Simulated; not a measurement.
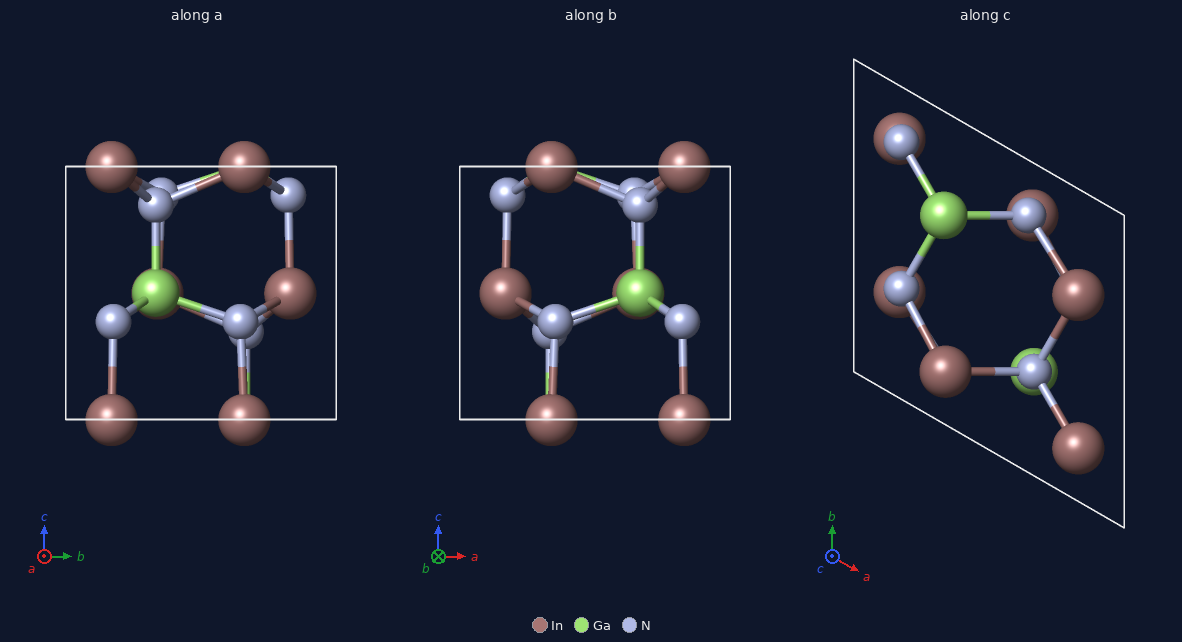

Shown here is a ball-and-stick view of the crystal, taken along the a axis, along the b axis and along the c axis. Atoms at the boundary of the conventional unit cell (the box) are drawn once for each face, edge or corner they touch.

The cell is given by a = 7.04 Å, b = 7.04 Å, c = 5.70 Å, α = 90.00°, β = 90.00°, γ = 120.00°.

The composition is In₃GaN₄.

Which space group does it belong to?

P6_3mc (No. 186), with In on 6c, Ga on 2b, N on 6c and N on 2b.

Give the coordination environment of Ga.

Four N in a tetrahedral arrangement at about 2.0 Å.

What lies around N?

Each N has three In and one Ga in a distorted tetrahedral arrangement (about 2.2 Å to In, 2.0 Å to Ga).

What kind of network do the bonds form?

The bonds build a three-dimensional framework.

Provenance: a structure listed in the Materials Project. It was relaxed at fixed volume with the program, DFT r2SCAN, scalar-relativistic, plane waves, PAW.

At this level of theory the run's own cell isn't at rest (stretched, at -8 GPa), so its distances can differ from those at equilibrium, the more so the softer the solid.

The r2SCAN fixed-volume relaxation behind this (16 atoms in its input) took 87 s of wall time on 4 threads of Intel Xeon Platinum 8488C (Sapphire Rapids), with a peak memory of 1.7 GiB. Launch command: `dft run input.yaml --threads 4 --pin off --max-ram 10240MiB --backend cpu --events-out ev --progress --plain --runs-dir out`. The host was shared, and the program was a development build.
